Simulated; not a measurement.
**Energy of LiB along a shift of atoms along one path**

System: LiB (Pm, 4 atoms in the cell).
Method: DFT PBEsol, scalar-relativistic, plane waves, PAW, no spin polarisation.

The 7 runs differ only in the geometry, by a shift of atoms along one path in a fixed cell. The shift s is measured from run 4: B3 moves along the Cartesian direction (0.71, 0.71, 0.00), and B4 with it in fixed proportion. The structure derives from a Materials Project entry.

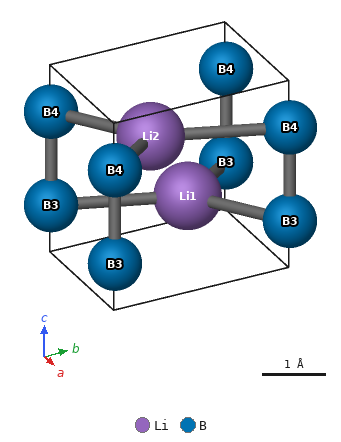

Figure 1. The structure of run 4 (ball-and-stick view of the cell of the calculation, seen slightly off an axis; atoms are numbered from 1 in the order of the input).

### Input of run 4
```yaml
crystal:
  lattice:
    - [3.9862767907, 0.0, 0.0]
    - [-1.9931383954, 3.4522169673, 0.0]
    - [0.0, 0.0, 3.1069663251]
  atoms:
    - { symbol: Li, position: [0.3333333333, 0.6666666667, 0.25] }
    - { symbol: Li, position: [0.6666666667, 0.3333333333, 0.75] }
    - { symbol: B, position: [0.0069949675, 0.0051206716, 0.25] }
    - { symbol: B, position: [0.0069949675, 0.0051206716, 0.75] }
basis:
  ecutwfc: 420
kpoints:
  mp_grid: { grid: [12, 12, 16] }
hamiltonian:
  xc: pbesol
scf:
  occupations: { method: gaussian, width: 0.15 }
output:
  forces: true
  stress: true
  eigenvalues: true
```

Command:
```bash
dft run input.yaml --threads 1 --pin off --max-ram 2560MiB --backend cpu --events-out ev --progress --plain --runs-dir out
```

Run 6 differs from it as follows:
```diff
-    - { symbol: B, position: [0.0069949675, 0.0051206716, 0.25] }
-    - { symbol: B, position: [0.0069949675, 0.0051206716, 0.75] }
+    - { symbol: B, position: [0.0174874189, 0.0128016791, 0.25] }
+    - { symbol: B, position: [0.0174874189, 0.0128016791, 0.75] }
```

### Results, with one run withheld

```tsv
run	shift s of B3 (Å)	free energy per atom, from the lowest run given (meV)	pressure (GPa)	force along the path (eV/Å)
1	−0.1250	6.37	0.22	0.521
2	−0.0750	1.51	0.07	0.258
3	−0.0125	0.00	0.02	−0.064
4	0.0000	0.30	0.03	−0.129
5	0.0125	0.80	0.05	−0.193
6	0.0375	?	?	?
7	0.0625	4.85	0.18	−0.454
```

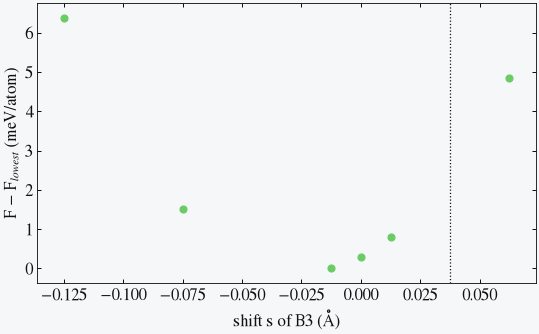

Figure 2. Free energy per atom of the runs given; the dotted line marks run 6.

What should run 6 give?

A cubic polynomial in the coordinate, fitted to the 6 runs given, misses them by under 0.01 meV per atom. With x = s + 0.0229, it reads F = −0.10311 + 2.7414 x + 647.32 x² − 4.3566 x³ (meV per atom). At run 6 it gives 2.42 meV per atom, and the run itself gives 2.42. The slope of the fit gives a force −dF/ds of −0.324 eV/Å along the path (summed over the atoms that move), and the printed forces give −0.323 eV/Å. The fit has its minimum at s = −0.0250 Å.

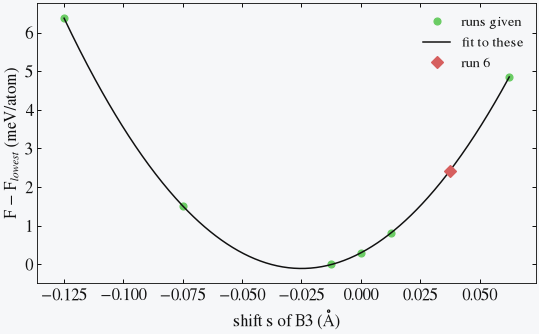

Figure 3. The fit and the withheld run.

### Output, shortened to warnings, some set-up lines, iterations and results (run 6)
```
Basis set: ecut = 420 eV, 875 PW (Γ), exchange–correlation on 54×54×48 points (8 copies of the dense FFT grid, shifted against one another)
Symmetry: 2 space group operations
k-points: 666 of 2304 (time reversal used)
Initial density: superposition of atomic densities (neutral atoms: chi_scale 0, normalization atom), corrected by the library's trained network
[...]
SCF iter   1: F=—  HF=-711.829189 eV  |F-HF|=—  |Δ(HF+E_count)|=         —  Δρ=3.89e-3  dr2=1.19e-2  ethr=1.77e-3  ⟨swp⟩=5.0  Hψ=38608  notcnv=0
SCF iter   2: F=—  HF=-711.825960 eV  |F-HF|=—  |Δ(HF+E_count)|=   3.23e-3  Δρ=2.19e-3  dr2=4.09e-3  ethr=9.91e-5  ⟨swp⟩=1.0  Hψ=11988  notcnv=0
SCF iter   3: F=—  HF=-711.824753 eV  |F-HF|=—  |Δ(HF+E_count)|=   1.21e-3  Δρ=3.05e-4  dr2=4.00e-5  ethr=3.41e-5  ⟨swp⟩=2.2  Hψ=9095  notcnv=0
SCF iter   4: F=—  HF=-711.824727 eV  |F-HF|=—  |Δ(HF+E_count)|=   2.62e-5  Δρ=7.66e-5  dr2=6.09e-6  ethr=3.33e-7  ⟨swp⟩=2.0  Hψ=9395  notcnv=0
SCF iter   5: F=—  HF=-711.824725 eV  |F-HF|=—  |Δ(HF+E_count)|=   1.68e-6  Δρ=1.11e-5  dr2=1.16e-7  ethr=5.07e-8  ⟨swp⟩=2.2  Hψ=8468  notcnv=0
SCF iter   6: F=-711.824725 eV  HF=-711.824725 eV  |F-HF|=6.69e-9  |Δ(HF+E_count)|=   2.35e-8  Δρ=3.71e-6  dr2=9.15e-9  ethr=8.33e-10  ⟨swp⟩=5.4  Hψ=30655  notcnv=0
SCF 1 converged in 6 iterations: F = -711.824725 eV  dr2 = 9.15e-9
SCF converged after 6 iterations
Free energy (F): -711.824725 eV
Harris-Foulkes:  -711.824725 eV  (|F-HF|=6.69e-9)
Internal energy: -711.819011 eV  (E = F + TS)
E sigma→0 (E₀):  -711.821868 eV
Entropy (-TS):   -0.005714 eV (-1.428 meV/atom)
Fermi energy:    4.495443 eV
--- Per-component energies (eV) ---
  E_band       = -166.672511
  E_kinetic    = 139.350793
  E_local      = -303.983246  (includes V_loc(G=0)·N_el)
  E_nonlocal   = -41.504928
  E_hartree    = 85.534540
  E_xc         = -84.314020
  E_vxc        = -102.551469  (∫ρ·V_xc dr)
  E_paw        = -190.396517  (= ΣΔE_a)
  E_vpaw       = -29.052909  (= ΣTr[D̂ρ^β])
  E_aug_tail   = -0.000003  (compensation charges beyond the density's cutoff)
  E_ewald      = -316.535053
  E_core_change = 0.029422  (= ΣΔE_core)
  E_smearing   = -0.005714  (= −TS)
  E_closure    = -0.000000  (closes the sum)
  Σ components = -711.824725   (vs F -711.824725, Δ=0.00e0)
--- Forces (eV/Å), atoms counted from 1 ---
  atom   1  Li     0.10025904     0.11421462    -0.00000000
  atom   2  Li     0.12819623     0.11423766    -0.00000000
  atom   3  B     -0.09980320    -0.11420810     0.00000000
  atom   4  B     -0.12863677    -0.11422973     0.00000000
  max |Σ_I F_I| component: 1.53e-5 eV/Å
--- Stress (GPa, compression-positive) ---
        0.194671       0.063175       0.000000
        0.063175       0.194102       0.000000
        0.000000       0.000000      -0.093446
  P = ⅓ Tr σ = 0.0984 GPa (0.984 kbar)
```

Cost: 7 timed runs behind this (PBEsol single point; inputs of 4 atoms) took 27 to 28 s of wall time each (median 27 s), on one thread of Arm Neoverse V1. The hosts were shared with other jobs. The program was a development build.
